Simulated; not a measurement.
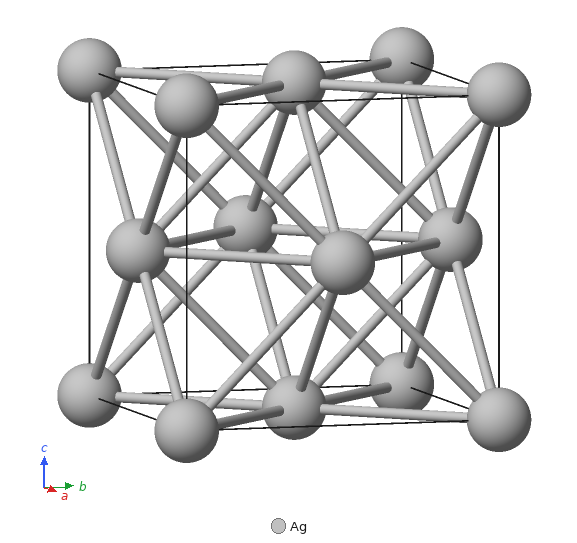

A ball-and-stick rendering, viewed slightly off an axis. The edges of the conventional unit cell are marked.

Sticks mark Ag–Ag up to 3.15 Å (cut-off distances).

Count the atoms in the cell.

4 (silver), counting shared atoms by their share.

State the lattice type.

Face-centred cubic.

What is the Hermann-Mauguin symbol of the space group?

Fm-3m (No. 225), with Ag on 4a.

How far does the bonding extend?

The bonds build a three-dimensional framework.

Its origin is a structure as deposited in the Crystallography Open Database. The cell was then strained or its atoms displaced on purpose. It went into a calculation with the program.

At this level of theory the cell isn't at rest (compressed, at 17 GPa), so its distances can differ from those at equilibrium, the more so the softer the solid.

A run of the PBE single point behind this took 3.1 s of wall time on one thread of Intel Xeon Platinum 8375C (Ice Lake). The host was shared, and the program was a development build.
